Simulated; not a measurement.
Y (R-3m, No. 166): the geometry relaxed with DFT PBEsol, scalar-relativistic, plane waves, PAW.

```
CELL_PARAMETERS angstrom
3.55432 0.00000 0.00000
-1.77716 3.07813 0.00000
0.00000 0.00000 25.45757
ATOMIC_POSITIONS crystal
Y 0.00000 0.00000 0.00000
Y 0.33333 0.66667 0.88868
Y 0.00000 0.00000 0.77799
Y 0.66667 0.33333 0.33333
Y 0.00000 0.00000 0.22201
Y 0.66667 0.33333 0.11132
Y 0.33333 0.66667 0.66667
Y 0.66667 0.33333 0.55535
Y 0.33333 0.66667 0.44465
```

### What will a dark-field STEM-like image along [101] show? The image is simulated as a sum over atoms of Z^1.7, blurred by a 0.50 Å probe (no channelling). Shot noise was added.

The columns repeat on an oblique net of 1.18 × 3.11 Å with an angle of 100° (plane group p2). All columns are alike (Y). The shortest distance between visible columns is 0.78 Å in projection. Along the beam the structure repeats every 25.70 Å (by the cell; the image doesn't show it).

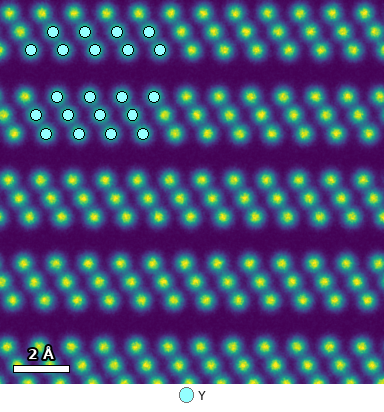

The simulated image, with the columns of the model marked in one corner.

The PBEsol cell relaxation behind this (3 atoms in its input) needed 2.2 min of wall time on one thread (processor not recorded). The program was a development build.
